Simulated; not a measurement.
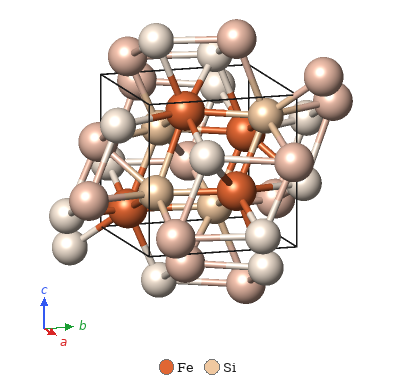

View slightly off an axis, drawn as a ball-and-stick model. The wireframe shows the conventional unit cell. Bonded atoms from the next cells complete the picture, in fainter colours.

Cell: a = 4.40 Å, b = 4.40 Å, c = 4.40 Å, α = 90.00°, β = 90.00°, γ = 90.00°.

Bond cut-offs: Fe–Si up to 2.84 Å (cut-off distances).

Q: Formula?

A: FeSi. The cell holds 4 Fe, 4 Si, counting shared atoms by their share.

Q: What space-group symmetry does the structure have?

A: P2_13 (No. 198), with Fe on 4a and Si on 4a.

Q: How many neighbours does Si have, and of what kind?

A: Seven Fe at about 2.3 to 2.5 Å.

Provenance: a measured structure from the Crystallography Open Database. The structure drawn was relaxed with the program, DFT PBEsol, scalar-relativistic, plane waves, PAW.

Cost: a run of the PBEsol cell relaxation behind this (8 atoms in its input) took 40 s (wall time) on 2 threads of Intel Xeon Platinum 8488C (Sapphire Rapids), with a peak memory of 0.49 GiB. The host was shared, so the time is rough. The program was a development build.
